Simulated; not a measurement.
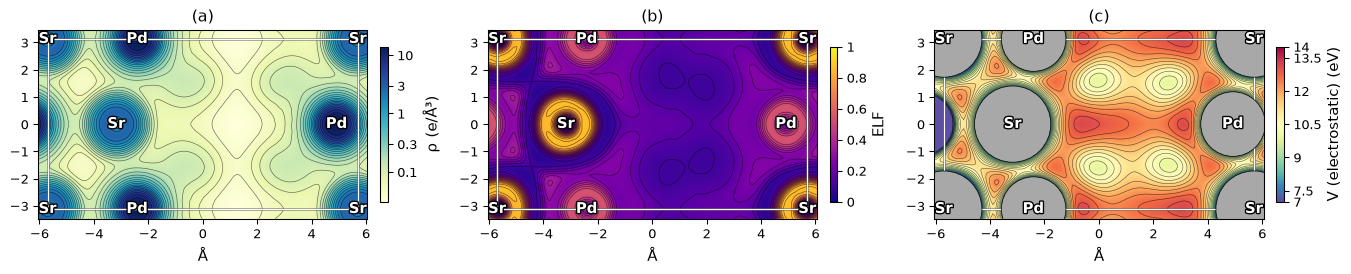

The picture shows: SrPd. (a) valence pseudo-density; (b) electron localisation function; (c) electrostatic potential energy of an electron on the (101) plane of the conventional cell. Grey discs cover the atomic cores in the potential map.

Space group Cmcm; a structure from a database of computed crystals, not necessarily the ambient phase.

Computed with DFT PBE, scalar-relativistic, plane waves, PAW.

The density is the valence pseudo-density of a PAW calculation; it isn't the true density close to the nuclei.

```
Sr Pd
1.0
     4.27942    0.00000    0.00000
     0.00000   11.39899    0.00000
     0.00000    0.00000    4.55133
Sr Pd
4 4
Direct
  0.00000 0.13904 0.75000
  0.50000 0.63904 0.75000
  0.00000 0.86096 0.25000
  0.50000 0.36096 0.25000
  0.00000 0.42864 0.75000
  0.50000 0.92864 0.75000
  0.00000 0.57136 0.25000
  0.50000 0.07136 0.25000
```

> Describe what can be read from this map.

Atoms in the plane: Sr and Pd.
Sr–Pd (3.22 Å): ρ at the midpoint is about 0.13 e/Å³; the ELF is about 0.15 at the midpoint: no shared electron pair shows on this line.
Sr–Pd (3.30 Å): the density is about 0.12 e/Å³ at the midpoint; the ELF is about 0.20 at the midpoint: no shared electron pair shows on this line.
Between the atoms the lowest density in this plane is 0.03 e/Å³.
The features right at Sr and Pd lie inside the PAW spheres, where the map follows smoothed inner orbitals and isn't to be read closely.
Outside the cores the potential energy rises away from the atoms and is highest about 2.1 Å from the nearest atoms; its zero is arbitrary.

Time and hardware: the PBE single point behind this (4 atoms in its input) took 2.5 min of wall time on one thread of AMD EPYC 7R13 (Zen 3), with a peak memory of 1.4 GiB. The command was `dft run input.yaml --threads 1 --pin off --max-ram 2560MiB --backend cpu --events-out ev --progress --plain --runs-dir out`. The host was shared, so the time is rough. The program was a development build.
